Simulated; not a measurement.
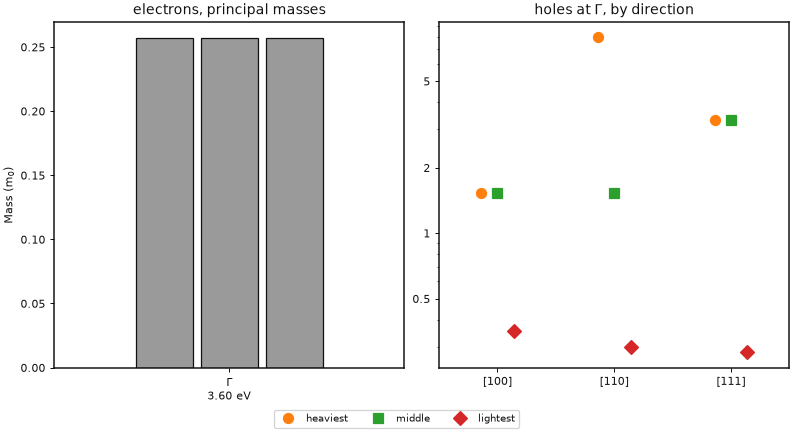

Effective masses at the band extrema of rocksalt NaI, space group Fm-3m (No. 225), 2 atoms in the primitive cell, in a cell relaxed beforehand (cubic a = 6.401 Å), in units of the free-electron mass, from finite differences of the levels. Left, the three principal masses of each conduction valley, with its energy above the valence top; right, the masses of the bands that meet at the valence top.

Level of theory: PBEsol, built-in PAW set, no spin polarisation, no spin-orbit coupling, 8×8×8 k mesh, 420 eV cutoff, fixed occupations.

What are the masses of the lowest valley?

Answer. It lies at Γ, 3.60 eV above the valence top, and is isotropic with m* = 0.257.

How do the hole masses depend on direction?

Answer. Along [100] 1.52, 1.52 and 0.356; along [110] 7.94, 1.52 and 0.3; along [111] 3.3, 3.3 and 0.285.

Spin-orbit coupling is left out, which matters for I. The PAW data sets were made with another functional. LDA, GGA and most meta-GGA functionals understate gaps. Without spin-orbit coupling the bands that meet at the top aren't the heavy and light holes of experiment. An understated gap makes light masses too light.

Run time: the run behind this (2 atoms in its input) needed 3.1 s on one thread of Arm Neoverse V1, with a peak memory of 0.26 GiB. The command was `dft run input.yaml --threads 1 --pin off --max-ram 3072MiB --backend cpu --events-out ev --progress --plain --runs-dir out`. The host was shared, and the program was a development build.
